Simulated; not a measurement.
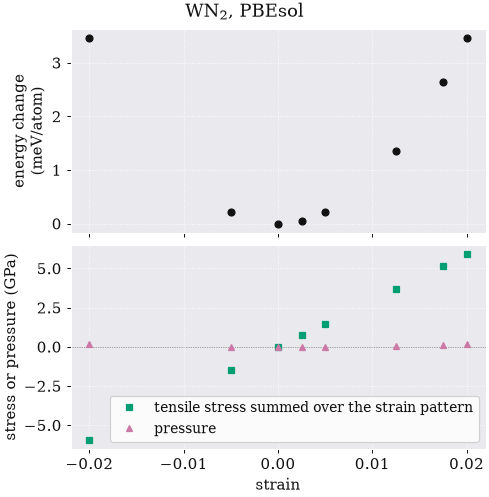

The figure shows the energy change, tensile stress summed over the strain pattern and pressure against strain for WN₂, space group P6_3/mmc (No. 194).

The given structure:
```yaml
crystal:
  lattice:
    - [2.90152, 0.00000, 0.00000]
    - [-1.45076, 2.51279, 0.00000]
    - [0.00000, 0.00000, 7.73960]
  atoms:
    - { symbol: W, position: [0.33333, 0.66667, 0.75000] }
    - { symbol: W, position: [0.66667, 0.33333, 0.25000] }
    - { symbol: N, position: [0.00000, 0.00000, 0.90987] }
    - { symbol: N, position: [0.00000, 0.00000, 0.09013] }
    - { symbol: N, position: [0.00000, 0.00000, 0.40987] }
    - { symbol: N, position: [0.00000, 0.00000, 0.59013] }
```

How it was computed, with an electronic-structure code: homogeneous strain of a crystal along one Voigt pattern with engineering shear, fractional coordinates fixed, by plane-wave density functional theory with PAW datasets, free energies less that of the undisturbed cell, pressure positive in compression; scalar-relativistic. Level: PBEsol, no spin polarisation.

```tsv
setting	value
wave cutoff	420 eV
k mesh	12×12×4
occupations	Gaussian
smearing width	0.05 eV
k shift	(0, 0, 0) (mesh steps)
start	relaxed
strain pattern	(0, 0, 0, 0, 1, 0) (xx yy zz yz xz xy with engineering shear)
```

The points at strain −0.015, −0.005, 0.01 and 0.02 follow from computed ones by symmetry.

The points at strain −0.0150, −0.0100, 0.0075, 0.0100 and 0.0150 are left out of the plot. What values does the calculation give there?

```tsv
strain	energy change (meV/atom)	tensile stress summed over the strain pattern (GPa)	pressure (GPa)
-0.0150	1.94	-4.4	0.090
-0.0100	0.86	-3.0	0.038
0.0075	0.49	2.2	0.020
0.0100	0.86	3.0	0.038
0.0150	1.94	4.4	0.090
```

Cost: 9 of the runs behind this (PBEsol single point; inputs of 6 atoms) took 4.4 to 13 s of wall time each (median 11 s), on one thread of Intel Xeon Platinum 8375C (Ice Lake). Launch command: `dft run input.yaml --threads 1 --pin off --max-ram 2560MiB --backend cpu --events-out ev --progress --plain --runs-dir out`. The hosts were shared with other jobs. The program was a development build.
